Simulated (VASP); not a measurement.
System: CsCl-type SnTe, space group Pm-3m (No. 221), 2 atoms in the cell; cubic a = 3.905 Å. Starting point: HSE06, VASP PAW PBE potentials, release 64 (Te_GW, Sn_d_GW), no spin polarisation, no spin-orbit coupling, 3×3×3 k mesh, 450 eV cutoff, Gaussian smearing of 0.01 eV (VASP). Many-body step: G0W0 with cutoff of the response function 200 eV, frequency points 48, empty bands 382 and GW iterations 1.

In HSE06 the smallest gap over these k points is 0.99 eV, with direct gaps of 2.69 eV at (0.33, 0.33, 0.00), 3.43 eV at (0.33, 0.33, 0.33) and 6.10 eV at Γ.

Question: What does G0W0 give?

Answer: Over the k points that were corrected, the smallest gap goes from 0.99 eV in HSE06 ((0.33, 0.33, 0.00) to (0.33, 0.33, 0.33)) to 0.91 eV in G0W0 ((0.33, 0.33, 0.00) to (0.33, 0.33, 0.33)), a change of −0.08 eV (−9 %). Counted from the valence top, the lowest empty level moves by −0.11 eV at (0.33, 0.33, 0.00), −0.08 eV at (0.33, 0.33, 0.33) and −0.18 eV at Γ; over the 4 points that were corrected the shifts run from −0.18 to −0.08 eV: a spread of 0.10 eV on a mean of −0.12 eV, so one scissor shift describes this level only roughly. The top filled level also moves against the valence top, by +0.10 eV at Γ. The quasiparticle weight (renormalisation factor) lies between 0.74 and 0.77 for the top filled and first empty levels.

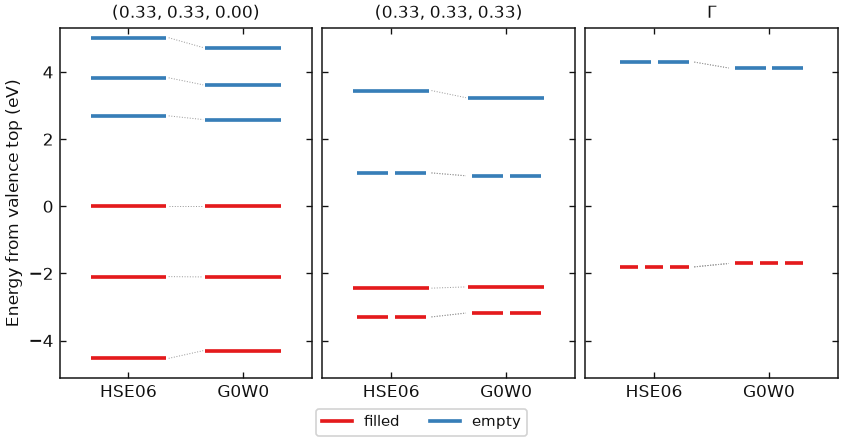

Levels at (0.33, 0.33, 0.00), (0.33, 0.33, 0.33) and Γ in HSE06 and in G0W0, each set counted from its own valence top.

| k point | HSE06 direct gap (eV) | G0W0 direct gap (eV) |
| --- | --- | --- |
| (0.33, 0.33, 0.00) | 2.69 | 2.58 |
| (0.33, 0.33, 0.33) | 3.43 | 3.31 |
| Γ | 6.10 | 5.82 |

The k mesh is coarse (spacing up to 0.54 Å⁻¹), so the values aren't converged, least of all with exact exchange. Bands, screening cutoff and mesh are small and nothing is extrapolated, so the quasiparticle values aren't converged. The PAW data sets were made with another functional. An odd mesh through Γ misses points on the zone boundary, where band edges often lie. Spin-orbit coupling is left out, which matters for Te and Sn. The usual form of SnTe is rocksalt.

Time and hardware: the VASP run behind this (2 atoms in its input) took 10 min of wall time on one MPI rank of Intel Xeon Platinum 8375C (Ice Lake). Command: `mpirun -np 1 vasp_std > vasp.out`. The host was shared, so the time is rough.
